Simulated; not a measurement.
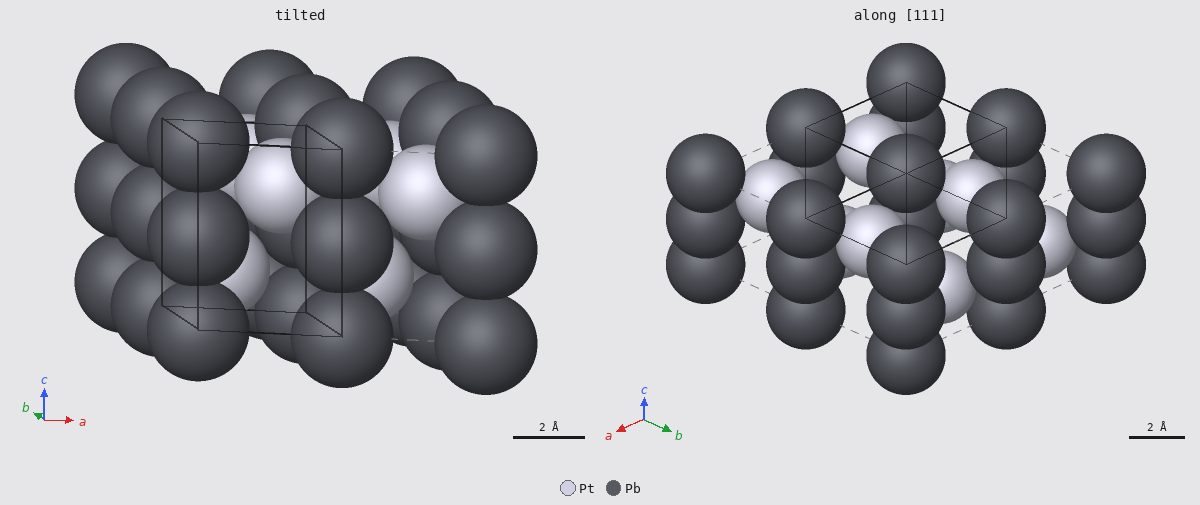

Space-filling representation of a periodic structure, projected slightly off an axis and along [111]. A block of 2×2×1 cells is shown, with one conventional unit cell in solid outline.

Characterise what is shown.

Chemical formula PtPb. It is primitive hexagonal, space group P6_3/mmc (No. 194). Type of structure: nickel arsenide (NiAs) type. There are 4 atoms in the cell: 2 Pt, 2 Pb. Around each Pt lie six Pb at about 2.8 Å. Each Pb atom is coordinated by six Pt and two Pb in a distorted cubic arrangement (about 2.8 Å to Pt, 2.7 Å to Pb).

It goes back to a structure as deposited in the Crystallography Open Database. The cell was then strained or its atoms displaced on purpose. The program was used for an electronic-structure calculation on it.

At this level of theory the run's own cell isn't at rest (compressed, at 8 GPa), so its distances can differ from those at equilibrium, the more so the softer the solid.

The run behind this (4 atoms in its input) took 3.4 min of wall time on one thread of Arm Neoverse V1, with a peak memory of 1.1 GiB. The host was shared, and the program was a development build.
